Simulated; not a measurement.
Run report: AlNi, single-point calculation (part 1 of 3)

AlNi (Cmmm, 2 atoms in the cell), computed with DFT r2SCAN, scalar-relativistic, plane waves, PAW, spin-polarised.

The structure derives from a Materials Project entry.

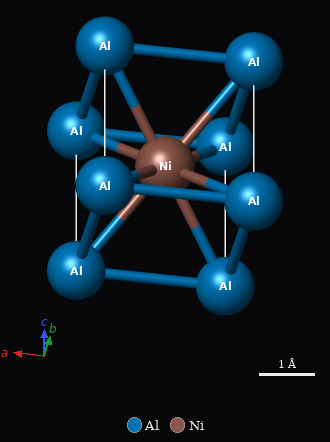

*The input geometry (ball-and-stick view of the cell of the calculation, seen at an oblique angle). An atom can appear more than once, as a periodic image.*

Near neighbours in the periodic cell (some may lie outside the picture): Al has 4 Al at 2.75 Å and 8 Ni at 2.48 to 2.49 Å; Ni has 8 Al at 2.48 to 2.49 Å and 4 Ni at 2.75 Å.

Key numbers:

- outcome: converged
- space group (tolerance 0.01 Å): Cmmm (65)
- electrons treated: 21
- free energy: −6387.0172 eV
- Fermi energy: 14.325 eV
- gap on the k-point mesh: none (metallic)
- net moment of the cell: 0.00 μB
- integrated absolute moment: 0.00 μB
- pressure: 0.49 GPa
- largest force (length of the vector): under 0.001 eV/Å
- hardware: 2 threads of Intel Xeon @ 2.70GHz, 189 GiB of memory available, shared host
- wall time: 18 s (CPU time 32 s)
- peak memory: 0.41 GiB

The electronic state found may not be the lowest one. Warnings of the run: starting moments were lost or changed; no lower state was ruled out.

The input:
```yaml
crystal:
  lattice:
    - [1.938694, -1.95319015, 0.0]
    - [1.938694, 1.95319015, 0.0]
    - [0.0, 0.0, 3.0994300413]
  atoms:
    - { symbol: Al, position: [0.0, 0.0, 0.0] }
    - { symbol: Ni, position: [0.5, 0.5, 0.5], spin: 2.0 }
basis:
  ecutwfc: 500
kpoints:
  mp_grid: { grid: [6, 6, 6] }
hamiltonian:
  xc: r2scan
scf:
  occupations: { method: gaussian, width: 0.1 }
  lower_state_search: "off"
output:
  forces: true
  stress: true
  eigenvalues: true
  populations: true
magnetization:
  spin_polarized: true
```

Launched with:
```bash
dft run input.yaml --threads 2 --pin off --max-ram 5120MiB --backend cpu --events-out ev --progress --plain --runs-dir out
```

Log:
```
Engine: dft, x86_64-unknown-linux-gnu
Pseudopotentials: kind: paw
Pseudopotential: Al, paw, valence charge 3, recommended cutoff 500 eV (meta_gga), Al.paw
Pseudopotential: Ni, paw, valence charge 18, recommended cutoff 500 eV (meta_gga), Ni.paw
Functional definition: r2SCAN
  parameter k0 = 0.174
  parameter k1 = 0.065
  parameter a1 = 4.9479
  exchange = r2scan_x(k0 = k0, k1 = k1, a1 = a1)
  correlation = r2scan_c
Crystal: 2 atoms, lattice volume = 23.473 Å³
Basis set: ecut = 500 eV, 587 PW (Γ), exchange–correlation on 96×96×96 points (64 copies of the dense FFT grid, shifted against one another)
Bands: 16, of which v1, the nominal top of the filled ones, is band 11 counted from 1 (10 counted from 0)
Symmetry: 8 space group operations
Space group: Cmmm (ITA 65), of the structure as read, at distance tolerance 2.9e-5 Å
Magnetic group: BNS 65.481 (UNI 579), of the structure as read, at distance tolerance 2.9e-5 Å
k-points: 52 of 216
Non-local potential: Al, projectors of the file, l = 0: 2, l = 1: 2, l = 2: 1
Non-local potential: Ni, projectors of the file, l = 0: 3, l = 1: 2, l = 2: 3, l = 3: 1
PAW form: soft (Blöchl's): semilocal exchange-correlation on the pseudo side does not see the compensation charge
PAW frozen core: Al, regenerated for the run's functional (the file was generated under x = pbe(κ = 0.804, μ = 0.2195149727645171), c = pbe(β = 0.06672455060314922))
PAW frozen core: Ni, regenerated for the run's functional (the file was generated under x = pbe(κ = 0.804, μ = 0.2195149727645171), c = pbe(β = 0.06672455060314922))
PAW one-centre angular grid: Al, 302 points (default); XC on 160 Gauss nodes
PAW one-centre angular grid: Ni, 590 points (default); XC on 160 Gauss nodes
Initial density: superposition of atomic densities (chi_scale 0.1, normalization cell)
Starting moments: Σ|m| = 2 μB on 1 of 2 sites
Initial wavefunctions: pseudopotential atomic-orbital guess
Functional: x = r2scan, c = r2scan; τ floored in thin density (d = 2e-4 eV/Å³)
```
